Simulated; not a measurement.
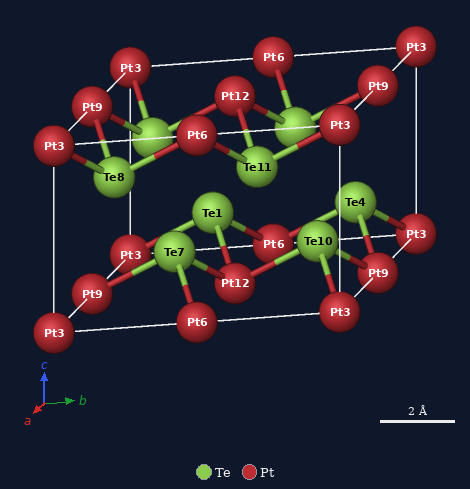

Figure 1. The starting structure (ball-and-stick view of the cell of the calculation, seen slightly off an axis; atoms are numbered from 1 in the order of the input). An atom can appear more than once, as a periodic image. Near neighbours in the periodic cell (some may lie outside the picture): Te has 3 Pt at 2.70 Å; Pt has 6 Te at 2.70 Å.

**PtTe$_{2}$: molecular dynamics (part 1 of 3)**

PtTe$_{2}$ (P-3m1, 12 atoms in the cell), computed with DFT, PBEsol, plane waves, PAW.

The structure derives from an entry of the Crystallography Open Database. The run did not end well. The geometry comes from this level: r2scan-rvv10. It belongs to a series of runs on one base structure; here: npt_langevin at 300 K. Figures and captions count atoms from 1; the log counts them from 0 in places.

**Input file**
```yaml
crystal:
  lattice:
    - [8.0763470296, 0.0, 0.0]
    - [-4.0381735148, 6.9943216974, 0.0]
    - [0.0, 0.0, 5.3109405973]
  atoms:
    - { symbol: Te, position: [0.1666666667, 0.3333333333, 0.2568471022] }
    - { symbol: Te, position: [0.3333333333, 0.1666666667, 0.7431528978] }
    - { symbol: Pt, position: [0.0, 0.0, 0.0] }
    - { symbol: Te, position: [0.1666666667, 0.8333333333, 0.2568471022] }
    - { symbol: Te, position: [0.3333333333, 0.6666666667, 0.7431528978] }
    - { symbol: Pt, position: [0.0, 0.5, 0.0] }
    - { symbol: Te, position: [0.6666666667, 0.3333333333, 0.2568471022] }
    - { symbol: Te, position: [0.8333333333, 0.1666666667, 0.7431528978] }
    - { symbol: Pt, position: [0.5, 0.0, 0.0] }
    - { symbol: Te, position: [0.6666666667, 0.8333333333, 0.2568471022] }
    - { symbol: Te, position: [0.8333333333, 0.6666666667, 0.7431528978] }
    - { symbol: Pt, position: [0.5, 0.5, 0.0] }
kpoints:
  mp_grid: { grid: [3, 3, 4] }
hamiltonian:
  xc: pbesol
scf:
  occupations: { method: fermi_dirac, width: 0.026 }
md:
  ensemble: npt_langevin
  temperature: 300
  timestep: 2.0
  n_steps: 30
  initial_velocities: maxwell_boltzmann
  seed: 744
```

Run as:
```bash
dft run input.yaml --threads 4 --pin off --max-ram 3686MiB --backend cpu --events-out ev --progress --plain --runs-dir out
```

**Log**
```
Warning: md: disabling space-group detection — thermal motion breaks the input geometry's symmetry, so no spatial operation reduces the k-mesh or symmetrises the density; time reversal is kept, so that k and −k are solved as one point where they differ and the mesh holds both, and exact exchange and, on two spinor components, a DFT+U term hold to it where the run has them: on two components no moment then forms, and a state that bears one, which a typed moment (crystal.atoms[].spin; refused beside efield: under a hybrid functional) reaches, can lie lower, under hf by electronvolts; crystal.symmetry.detect: false (a key that needs symmetry detection or time reversal refuses this as the deck is read) with time_reversal: false beside it drops time reversal too
Engine: dft, aarch64-unknown-linux-gnu
Pseudopotentials: kind: paw
Pseudopotential: Te, paw, valence charge 16, recommended cutoff 420 eV (normal), Te.paw
Pseudopotential: Pt, paw, valence charge 18, recommended cutoff 420 eV (normal), Pt.paw
Functional definition: PBEsol
  exchange = pbesol_x
  correlation = pbesol_c
Crystal: 12 atoms, lattice volume = 300.007 Å³
Basis set: ecut = 420 eV (smoothed over ±3.0 %; plane waves to 437.0 eV, density to 1747.9 eV), 6265 PW (Γ), exchange–correlation on 120×120×80 points (8 copies of the dense FFT grid, shifted against one another)
Bands: 120, of which v1, the nominal top of the filled ones, is band 100 counted from 1 (99 counted from 0)
Symmetry: 1 space group operations
k-points: 19 of 36 (time reversal used)
Non-local potential: Te, projectors of the file, l = 0: 2, l = 1: 2, l = 2: 2, l = 3: 2
Non-local potential: Pt, projectors of the file, l = 0: 3, l = 1: 2, l = 2: 2, l = 3: 1
PAW form: soft (Blöchl's): semilocal exchange-correlation on the pseudo side does not see the compensation charge
PAW frozen core: Te, regenerated for the run's functional, and the local potential with it (the file was generated under x = pbe(κ = 0.804, μ = 0.2195149727645171), c = pbe(β = 0.06672455060314922))
PAW frozen core: Pt, regenerated for the run's functional, and the local potential with it (the file was generated under x = pbe(κ = 0.804, μ = 0.2195149727645171), c = pbe(β = 0.06672455060314922))
PAW one-centre angular grid: Te, 590 points (default); XC on 64 Gauss nodes
PAW one-centre angular grid: Pt, 590 points (default); XC on 64 Gauss nodes
Initial density: superposition of atomic densities (neutral atoms: chi_scale 0, normalization atom), corrected by the library's trained network
Initial wavefunctions: pseudopotential atomic-orbital guess
Functional: x = pbesol(κ = 0.804, μ = 0.12345679012345678), c = pbesol(β = 0.046)
SCF iter   1: F=—  HF=-104752.269221 eV  |F-HF|=—  |Δ(HF+E_count)|=         —  Δρ=4.71e-3  dr2=6.98e-2  ethr=1.77e-3  ⟨swp⟩=6.0  Hψ=8350  notcnv=0  defer=48
preconditioner: auto → LDOS  [insulator: Δε(μ)=0.080 eV  Ē_g=8.832 eV  σ=0.026 eV  W_gap=0.64  n_scr=82 (ndim 8)  ℏωp=20.1 eV  f_vac=0.015  D(μ)=3.44/eV (n_scr^D=8)  ε∞_Penn≈6.2  β→1.0]
SCF iter   2: F=—  HF=-104752.281441 eV  |F-HF|=—  |Δ(HF+E_count)|=   1.22e-2  Δρ=5.42e-3  dr2=1.16e-1  ethr=3.49e-5  ⟨swp⟩=3.0  Hψ=4753  notcnv=0  defer=220
SCF iter   3: F=—  HF=-104752.253203 eV  |F-HF|=—  |Δ(HF+E_count)|=   2.82e-2  Δρ=6.06e-4  dr2=1.36e-3  ethr=3.49e-5  ⟨swp⟩=2.4  Hψ=4058  notcnv=0  defer=220
SCF iter   4: F=—  HF=-104752.252881 eV  |F-HF|=—  |Δ(HF+E_count)|=   3.22e-4  Δρ=1.10e-4  dr2=7.48e-5  ethr=6.78e-7  ⟨swp⟩=3.0  Hψ=4028  notcnv=0  defer=220
SCF iter   5: F=—  HF=-104752.252863 eV  |F-HF|=—  |Δ(HF+E_count)|=   1.79e-5  Δρ=3.41e-5  dr2=4.91e-6  ethr=3.74e-8  ⟨swp⟩=2.0  Hψ=3657  notcnv=0  defer=220
SCF iter   6: F=—  HF=-104752.253043 eV  |F-HF|=—  |Δ(HF+E_count)|=   1.79e-4  Δρ=5.34e-6  dr2=5.14e-8  ethr=2.45e-9  ⟨swp⟩=2.0  Hψ=3660  notcnv=0  defer=220
SCF iter   7: F=-104752.253043 eV  HF=-104752.253043 eV  |F-HF|=3.46e-9  |Δ(HF+E_count)|=   7.55e-8  Δρ=1.50e-6  dr2=7.14e-9  ethr=6.00e-12  ⟨swp⟩=5.0  Hψ=7650  notcnv=0
SCF 1 converged in 7 iterations: F = -104752.253043 eV  dr2 = 7.14e-9
  greatest PAW one-centre occupation: 1.000 electrons in one spin orbital (limit 2), on the Pt atom at site 2 (counted from 0), in its partial waves of l = 0
md step     0: t =     0.00 fs  T =   275.0 K  F+E_penalty+E_count = -104752.25304285 eV  E_kin = 0.426558 eV  conserved = -104751.97393967 eV  P_inst = -1.1551 GPa  V = 300.0074 Å³  selection 1  (7 SCF iters)
Crystal: 12 atoms, lattice volume = 299.958 Å³
Initial density: handed on by an earlier stage of this run
Initial wavefunctions: those handed on with the density
iter 1 solved again at ethr=4.51e-7 eV; its pass at ethr=3.10e-3 eV (dr2=9.02e-4 eV) is discarded
SCF iter   1: F=—  HF=-104752.252674 eV  |F-HF|=—  |Δ(HF+E_count)|=         —  Δρ=5.28e-4  dr2=3.45e-4  ethr=4.51e-7  ⟨swp⟩=3.6  Hψ=10867  notcnv=0  defer=2
preconditioner: auto → LDOS  [insulator: Δε(μ)=0.091 eV  Ē_g=8.843 eV  σ=0.026 eV  W_gap=0.70  n_scr=82 (ndim 8)  ℏωp=20.1 eV  f_vac=0.013  D(μ)=3.26/eV (n_scr^D=8)  ε∞_Penn≈6.2  β→1.0]
SCF iter   2: F=—  HF=-104752.252661 eV  |F-HF|=—  |Δ(HF+E_count)|=   1.31e-5  Δρ=2.01e-4  dr2=2.55e-4  ethr=1.72e-7  ⟨swp⟩=2.1  Hψ=4105  notcnv=0
SCF iter   3: F=—  HF=-104752.252614 eV  |F-HF|=—  |Δ(HF+E_count)|=   4.72e-5  Δρ=8.42e-5  dr2=4.03e-5  ethr=1.27e-7  ⟨swp⟩=2.0  Hψ=3990  notcnv=0
SCF iter   4: F=—  HF=-104752.252598 eV  |F-HF|=—  |Δ(HF+E_count)|=   1.54e-5  Δρ=1.74e-5  dr2=1.47e-6  ethr=2.01e-8  ⟨swp⟩=2.0  Hψ=2778  notcnv=0
SCF iter   5: F=—  HF=-104752.252760 eV  |F-HF|=—  |Δ(HF+E_count)|=   1.62e-4  Δρ=3.25e-6  dr2=3.70e-8  ethr=7.33e-10  ⟨swp⟩=2.3  Hψ=3936  notcnv=0
SCF iter   6: F=-104752.252760 eV  HF=-104752.252760 eV  |F-HF|=1.40e-9  |Δ(HF+E_count)|=   2.28e-9  Δρ=8.57e-7  dr2=2.56e-9  ethr=6.00e-12  ⟨swp⟩=5.0  Hψ=7525  notcnv=0
SCF 2 converged in 6 iterations: F = -104752.252760 eV  dr2 = 2.56e-9
  greatest PAW one-centre occupation: 1.000 electrons in one spin orbital (limit 2), on the Pt atom at site 11 (counted from 0), in its partial waves of l = 0
md step     1: t =     2.00 fs  T =   269.5 K  F+E_penalty+E_count = -104752.25275964 eV  E_kin = 0.417965 eV  conserved = -104751.97394885 eV  P_inst = -1.1113 GPa  V = 299.9575 Å³  selection 1  (6 SCF iters)
[... from here on the SCF iterations and repeated set-up lines of each step are left out, up to the last step ...]
SCF 3 converged in 6 iterations: F = -104752.251435 eV  dr2 = 2.36e-9
md step     2: t =     4.00 fs  T =   238.4 K  F+E_penalty+E_count = -104752.25143510 eV  E_kin = 0.369764 eV  conserved = -104751.97394904 eV  P_inst = -1.0364 GPa  V = 299.8020 Å³  selection 1  (6 SCF iters)
SCF 4 converged in 6 iterations: F = -104752.248866 eV  dr2 = 2.51e-9
md step     3: t =     6.00 fs  T =   248.4 K  F+E_penalty+E_count = -104752.24886570 eV  E_kin = 0.385288 eV  conserved = -104751.97395125 eV  P_inst = -0.9015 GPa  V = 299.5776 Å³  selection 1  (6 SCF iters)
SCF 5 converged in 6 iterations: F = -104752.244408 eV  dr2 = 2.71e-9
md step     4: t =     8.00 fs  T =   238.1 K  F+E_penalty+E_count = -104752.24440800 eV  E_kin = 0.369251 eV  conserved = -104751.97392653 eV  P_inst = -0.7771 GPa  V = 299.3895 Å³  selection 1  (6 SCF iters)
SCF 6 converged in 5 iterations: F = -104752.237661 eV  dr2 = 1.02e-9
md step     5: t =    10.00 fs  T =   237.9 K  F+E_penalty+E_count = -104752.23766114 eV  E_kin = 0.369010 eV  conserved = -104751.97390815 eV  P_inst = -0.6824 GPa  V = 299.3232 Å³  selection 1  (5 SCF iters)
SCF 7 converged in 5 iterations: F = -104752.228999 eV  dr2 = 5.03e-10
md step     6: t =    12.00 fs  T =   234.9 K  F+E_penalty+E_count = -104752.22899864 eV  E_kin = 0.364359 eV  conserved = -104751.97391614 eV  P_inst = -0.6069 GPa  V = 299.3066 Å³  selection 1  (5 SCF iters)
SCF 8 converged in 5 iterations: F = -104752.218850 eV  dr2 = 4.45e-10
md step     7: t =    14.00 fs  T =   256.8 K  F+E_penalty+E_count = -104752.21885015 eV  E_kin = 0.398299 eV  conserved = -104751.97393995 eV  P_inst = -0.5031 GPa  V = 299.2399 Å³  selection 1  (5 SCF iters)
SCF 9 converged in 4 iterations: F = -104752.207749 eV  dr2 = 1.14e-8
md step     8: t =    16.00 fs  T =   207.8 K  F+E_penalty+E_count = -104752.20774872 eV  E_kin = 0.322400 eV  conserved = -104751.97389178 eV  P_inst = -0.4402 GPa  V = 299.1493 Å³  selection 1  (4 SCF iters)
SCF 10 converged in 5 iterations: F = -104752.195957 eV  dr2 = 6.36e-10
md step     9: t =    18.00 fs  T =   212.7 K  F+E_penalty+E_count = -104752.19595750 eV  E_kin = 0.329931 eV  conserved = -104751.97393544 eV  P_inst = -0.3248 GPa  V = 298.9847 Å³  selection 1  (5 SCF iters)
SCF 11 converged in 6 iterations: F = -104752.183671 eV  dr2 = 2.19e-9
md step    10: t =    20.00 fs  T =   162.1 K  F+E_penalty+E_count = -104752.18367143 eV  E_kin = 0.251416 eV  conserved = -104751.97386335 eV  P_inst = -0.2271 GPa  V = 298.7805 Å³  selection 1  (6 SCF iters)
SCF 12 converged in 5 iterations: F = -104752.171978 eV  dr2 = 8.74e-10
md step    11: t =    22.00 fs  T =   146.1 K  F+E_penalty+E_count = -104752.17197841 eV  E_kin = 0.226681 eV  conserved = -104751.97385259 eV  P_inst = -0.1172 GPa  V = 298.5813 Å³  selection 1  (5 SCF iters)
SCF 13 converged in 5 iterations: F = -104752.160321 eV  dr2 = 5.38e-10
md step    12: t =    24.00 fs  T =   139.0 K  F+E_penalty+E_count = -104752.16032077 eV  E_kin = 0.215668 eV  conserved = -104751.97383857 eV  P_inst = -0.0169 GPa  V = 298.4298 Å³  selection 1  (5 SCF iters)
SCF 14 converged in 5 iterations: F = -104752.148424 eV  dr2 = 8.07e-10
md step    13: t =    26.00 fs  T =   132.7 K  F+E_penalty+E_count = -104752.14842428 eV  E_kin = 0.205791 eV  conserved = -104751.97383899 eV  P_inst = 0.0733 GPa  V = 298.3096 Å³  selection 1  (5 SCF iters)
SCF 15 converged in 5 iterations: F = -104752.135157 eV  dr2 = 8.53e-10
md step    14: t =    28.00 fs  T =   176.9 K  F+E_penalty+E_count = -104752.13515679 eV  E_kin = 0.274448 eV  conserved = -104751.97386913 eV  P_inst = 0.2015 GPa  V = 298.1629 Å³  selection 1  (5 SCF iters)
SCF 16 converged in 5 iterations: F = -104752.120068 eV  dr2 = 1.27e-9
md step    15: t =    30.00 fs  T =   186.2 K  F+E_penalty+E_count = -104752.12006814 eV  E_kin = 0.288774 eV  conserved = -104751.97385546 eV  P_inst = 0.2699 GPa  V = 298.1387 Å³  selection 1  (5 SCF iters)
SCF 17 converged in 4 iterations: F = -104752.103242 eV  dr2 = 9.04e-9
md step    16: t =    32.00 fs  T =   203.7 K  F+E_penalty+E_count = -104752.10324156 eV  E_kin = 0.315992 eV  conserved = -104751.97389650 eV  P_inst = 0.3307 GPa  V = 298.1741 Å³  selection 1  (4 SCF iters)
SCF 18 converged in 5 iterations: F = -104752.084228 eV  dr2 = 1.53e-9
md step    17: t =    34.00 fs  T =   207.5 K  F+E_penalty+E_count = -104752.08422774 eV  E_kin = 0.321807 eV  conserved = -104751.97392067 eV  P_inst = 0.4319 GPa  V = 298.1286 Å³  selection 1  (5 SCF iters)
SCF 19 converged in 4 iterations: F = -104752.065347 eV  dr2 = 9.74e-9
md step    18: t =    36.00 fs  T =   157.2 K  F+E_penalty+E_count = -104752.06534675 eV  E_kin = 0.243846 eV  conserved = -104751.97384933 eV  P_inst = 0.5076 GPa  V = 298.0793 Å³  selection 1  (4 SCF iters)
SCF 20 converged in 5 iterations: F = -104752.047860 eV  dr2 = 7.20e-10
md step    19: t =    38.00 fs  T =   151.5 K  F+E_penalty+E_count = -104752.04786024 eV  E_kin = 0.234941 eV  conserved = -104751.97382601 eV  P_inst = 0.5765 GPa  V = 298.0817 Å³  selection 1  (5 SCF iters)
SCF 21 converged in 6 iterations: F = -104752.031101 eV  dr2 = 2.80e-9
md step    20: t =    40.00 fs  T =   142.0 K  F+E_penalty+E_count = -104752.03110141 eV  E_kin = 0.220259 eV  conserved = -104751.97381944 eV  P_inst = 0.6214 GPa  V = 298.1190 Å³  selection 1  (6 SCF iters)
SCF 22 converged in 5 iterations: F = -104752.015687 eV  dr2 = 9.09e-10
md step    21: t =    42.00 fs  T =   148.8 K  F+E_penalty+E_count = -104752.01568725 eV  E_kin = 0.230825 eV  conserved = -104751.97380969 eV  P_inst = 0.6559 GPa  V = 298.1752 Å³  selection 1  (5 SCF iters)
SCF 23 converged in 5 iterations: F = -104752.001045 eV  dr2 = 7.89e-10
md step    22: t =    44.00 fs  T =   150.5 K  F+E_penalty+E_count = -104752.00104459 eV  E_kin = 0.233374 eV  conserved = -104751.97379643 eV  P_inst = 0.6919 GPa  V = 298.1989 Å³  selection 1  (5 SCF iters)
SCF 24 converged in 4 iterations: F = -104751.987171 eV  dr2 = 9.47e-9
md step    23: t =    46.00 fs  T =   140.6 K  F+E_penalty+E_count = -104751.98717105 eV  E_kin = 0.218027 eV  conserved = -104751.97377735 eV  P_inst = 0.7116 GPa  V = 298.2337 Å³  selection 1  (4 SCF iters)
Crystal: 12 atoms, lattice volume = 298.295 Å³
SCF iter   1: F=—  HF=-104751.974402 eV  |F-HF|=—  |Δ(HF+E_count)|=         —  Δρ=6.14e-5  dr2=4.10e-6  ethr=1.58e-8  ⟨swp⟩=4.7  Hψ=7517  notcnv=0  defer=222
preconditioner: auto → LDOS  [metal: Δε(μ)=0.073 eV  Ē_g=8.928 eV  σ=0.026 eV  W_gap=0.45  n_scr=82 (ndim 8)  ℏωp=20.2 eV  f_vac=0.015  D(μ)=4.77/eV (n_scr^D=26)  β→1.0]
SCF iter   2: F=—  HF=-104751.974564 eV  |F-HF|=—  |Δ(HF+E_count)|=   1.62e-4  Δρ=1.94e-5  dr2=1.94e-6  ethr=2.05e-9  ⟨swp⟩=2.0  Hψ=4428  notcnv=0  defer=222
SCF iter   3: F=—  HF=-104751.974563 eV  |F-HF|=—  |Δ(HF+E_count)|=   4.80e-7  Δρ=7.22e-6  dr2=2.50e-7  ethr=9.69e-10  ⟨swp⟩=2.0  Hψ=3845  notcnv=0  defer=222
SCF iter   4: F=-104751.974563 eV  HF=-104751.974563 eV  |F-HF|=6.81e-9  |Δ(HF+E_count)|=   6.31e-8  Δρ=1.53e-6  dr2=8.43e-9  ethr=6.00e-12  ⟨swp⟩=3.0  Hψ=8734  notcnv=0
SCF 25 converged in 4 iterations: F = -104751.974563 eV  dr2 = 8.43e-9
md step    24: t =    48.00 fs  T =   119.8 K  F+E_penalty+E_count = -104751.97456304 eV  E_kin = 0.185770 eV  conserved = -104751.97376298 eV  P_inst = 0.7040 GPa  V = 298.2953 Å³  selection 1  (4 SCF iters)
```

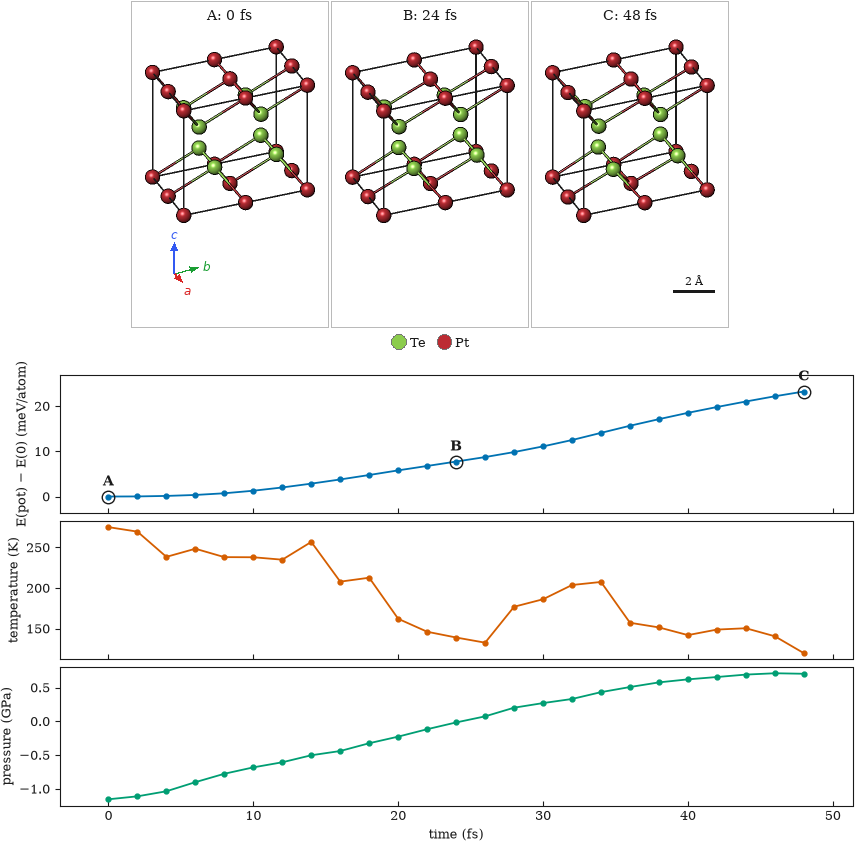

Figure 2. Frames of the molecular dynamics (ball-and-stick, simulation cell, seen slightly off an axis) above the curves, on which the letters mark them. The trajectory kept here has 25 frames over 48 fs. The temperature starts at 275 K, ranges from 120 to 275 K and averages 158 K over the second half. The potential energy ends 23.2 meV/atom above its first value. The conserved quantity stays within 0.016 meV/atom. With the common drift removed, the root-mean-square displacement is 0.08 Å.

```
Step cancelled. What follows is not a result of the run: it is the report of the last solve that finished, which converged after 4 SCF iterations.
Free energy (F): -104751.974563 eV
Harris-Foulkes:  -104751.974563 eV  (|F-HF|=6.81e-9)
Internal energy: -104751.964394 eV  (E = F + TS)
E sigma→0 (E₀):  -104751.969478 eV
Entropy (-TS):   -0.010169 eV (-0.847 meV/atom)
Fermi energy:    13.367260 eV
--- Per-component energies (eV) ---
  E_band       = -2876.826156
  E_kinetic    = 4009.878709
  E_local      = -18499.981415  (includes V_loc(G=0)·N_el)
  E_nonlocal   = -1653.391198
  E_hartree    = 9764.748758
  E_xc         = -2034.726743
  E_vxc        = -2051.600304  (∫ρ·V_xc dr)
  E_paw        = -73945.915803  (= ΣΔE_a)
  E_vpaw       = -4211.225491  (= ΣTr[D̂ρ^β])
  E_aug_tail   = 0.000549  (compensation charges beyond the density's cutoff)
  E_ewald      = -22396.723696
  E_core_change = 4.146446  (= ΣΔE_core)
  E_smearing   = -0.010169  (= −TS)
  E_closure    = 0.000000  (closes the sum)
  Σ components = -104751.974563   (vs F -104751.974563, Δ=0.00e0)
```

Cost: the PBEsol dynamics run behind this (12 atoms in its input) was stopped at its time limit after 7.6 min of wall time on 4 threads of Arm Neoverse V1, with a peak memory of 1.7 GiB. The host was shared with other jobs. The program was a development build.
